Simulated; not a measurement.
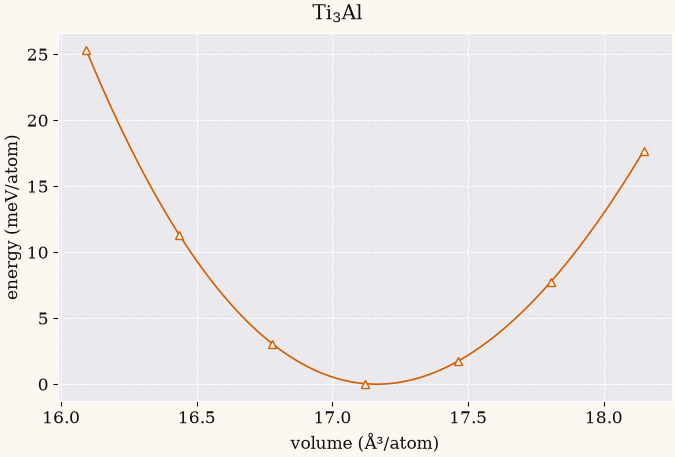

The picture above shows the energy against volume for Ti₃Al, space group P-6m2 (No. 187).

Structure:
```cif
data_structure
_symmetry_space_group_name_H-M 'P 1'
_symmetry_Int_Tables_number 1
_cell_length_a 2.9275
_cell_length_b 2.9275
_cell_length_c 9.2264
_cell_angle_alpha 90.000
_cell_angle_beta 90.000
_cell_angle_gamma 120.000
_cell_volume 68.48
loop_
_atom_site_label
_atom_site_type_symbol
_atom_site_fract_x
_atom_site_fract_y
_atom_site_fract_z
_atom_site_occupancy
Ti1 Ti 0.33333 0.66667 0.24941 1
Ti2 Ti 0.33333 0.66667 0.75059 1
Ti3 Ti 0.66667 0.33333 0.00000 1
Al1 Al 0.66667 0.33333 0.50000 1
```

Method: plane-wave DFT, no spin polarisation; energies at scaled volumes of the given cell, shape and fractions fixed, counted from the fit's minimum, third-order Birch-Murnaghan fit. Level: PBE.

- k mesh: 10×10×3
- occupations: Fermi–Dirac
- smearing width: 0.05 eV
- potentials: built-in PAW
- wave cutoff: 420 eV
- density cutoff: 1680 eV

From this curve and the settings, what does the calculation give for the pressure at the same points?

The pressure falls from 7.97 GPa at volume 16.09 Å³/atom to −5.51 GPa at 18.15 Å³/atom, and changes sign near 17.17 Å³/atom.

| volume (Å³/atom) | pressure (GPa) |
| --- | --- |
| 16.09 | 7.97 |
| 16.44 | 5.16 |
| 16.78 | 2.61 |
| 17.12 | 0.28 |
| 17.46 | −1.84 |
| 17.80 | −3.76 |
| 18.15 | −5.51 |

Caveats: the atomic fractions, and in a volume scan the shape, are frozen while scaling, which makes layered, chain and framework solids too stiff.

The PBE equation of state behind this (4 atoms in its input) took 30 s of wall time on 2 threads of Intel Xeon at 2.5 GHz (Skylake/Cascade Lake). The host was shared with other jobs. The program was a development build.
